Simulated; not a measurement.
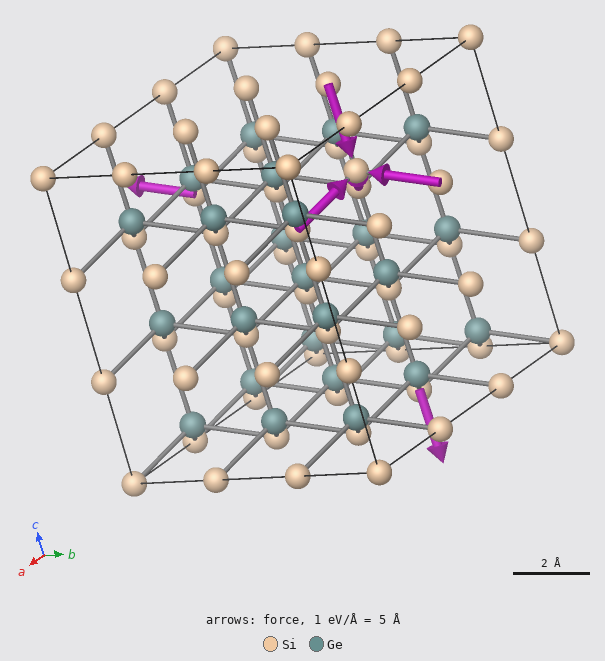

Starting geometry of a defect cell of composition Si₁₄Ge₁₃ (coarse preliminary run) with the computed forces as purple arrows. The picture is a ball-and-stick view of the cell of the calculation, seen slightly off an axis.

Case: Si on a Ge site (c), charge +0, atoms relaxed at the host's cell.

Level of theory: DFT PBE, scalar-relativistic, plane waves, PAW. Set-up: plane-wave cutoff 420 eV; k-point mesh 1 × 1 × 1; occupations gaussian; smearing width 0.01 eV; no spin polarisation; atoms relaxed in a fixed cell; force threshold 0.025 eV/Å; at most 45 steps.

Is this structure relaxed? If not, where do the atoms go?

Answer. It isn't relaxed: the largest force vector, on Si atoms, is 0.42 eV/Å. The atoms end up moving mostly along the starting forces (cosine between the two patterns 0.95). The largest moves, 0.037 Å, are those of Si atoms. Largest moves by element: Si 0.037 Å, Ge 0.007 Å. The lattice vectors keep their values. Some distances before and after: Si–Si 2.424 → 2.387 Å, Ge–Si 2.424 → 2.431 Å. The energy falls by 31.3 meV per cell of the calculation in 2 geometry steps. Largest force component: 0.24 eV/Å at the start, 0.016 eV/Å at the end.

The PBE relaxation behind this (54 atoms in its input) took 37 s on 4 threads of Arm Neoverse V1, with a peak memory of 1.4 GiB. The command was `dft run input.yaml --threads 4 --pin off --max-ram 8192MiB --backend cpu --events-out ev --progress --plain --runs-dir out`. The machine was shared, so the time is rough. The program was a development build.
